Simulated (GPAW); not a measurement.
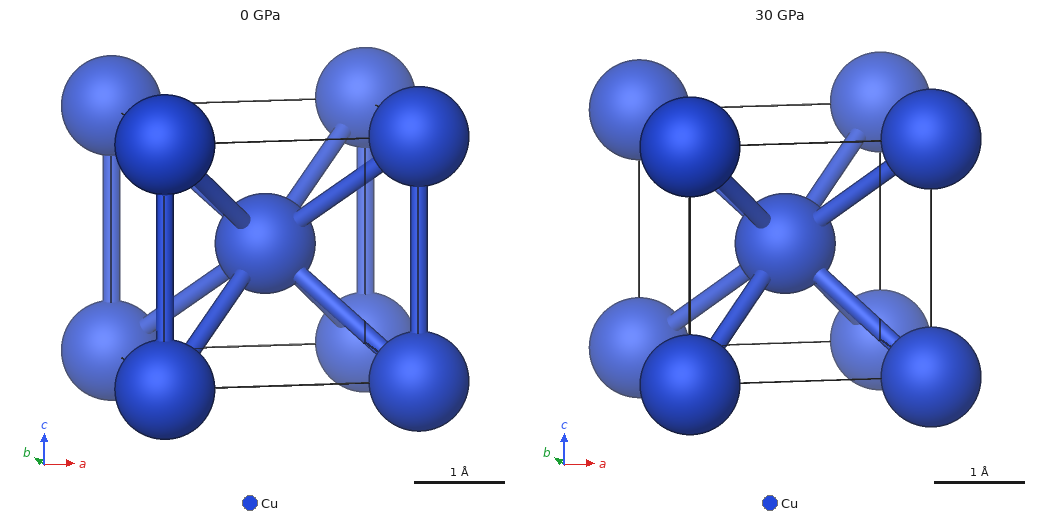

Cu, space group I4/mmm (No. 139), relaxed (cell and atoms) under a series of hydrostatic pressures; the conventional cell is drawn at the lowest and the highest, to one scale (sticks follow a distance rule). The start was a structure listed in the Materials Project. This isn't the form of Cu at room conditions, which is fcc.

Alike in all runs: GPAW 26.7.0; functional PBEsol; potentials PAW data sets generated in the run's folder for this functional; cutoff 600 eV; k mesh 13 × 13 × 13 on the run's cell of 1 atom; occupations fermi-dirac, width 0.05 eV; no spin polarisation; no spin-orbit coupling.

| pressure (GPa) | volume (Å³/atom) | a (Å) | c (Å) |
| --- | --- | --- | --- |
| 0.0 | 11.504 | 2.890 | 2.756 |
| 2.0 | 11.366 | 2.878 | 2.745 |
| 5.1 | ? | ? | ? |
| 10.0 | 10.899 | 2.837 | 2.708 |
| 19.9 | 10.438 | 2.775 | 2.710 |
| 29.9 | 10.069 | 2.742 | 2.679 |

**What equation of state do the given rows imply, and what volume does it predict for the missing row?**

The fit gives V0 = 11.50 Å³/atom, B0 = 161 GPa and B0′ = 5.0, which puts the volume at 5.1 GPa at 11.17 Å³/atom. The run gave volume 11.173 Å³/atom; a 2.861 Å; c 2.729 Å.

**Which axis yields most up to 30 GPa?**

The a axis: a −5.1 %, c −2.8 %, against −12.5 % in volume.

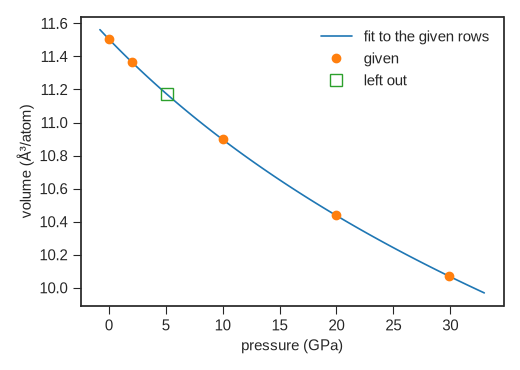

Volume against pressure, with the fit. The structure was kept in its own symmetry, so a change to another phase within this range wouldn't be seen.

Caveat: the grids may change between steps.

Cost: 6 timed runs behind this (PBEsol cell relaxation) took 44 to 94 s of wall time each (median 52 s), on one thread of Arm Neoverse V2. The hosts were shared with other jobs, which can slow a run.
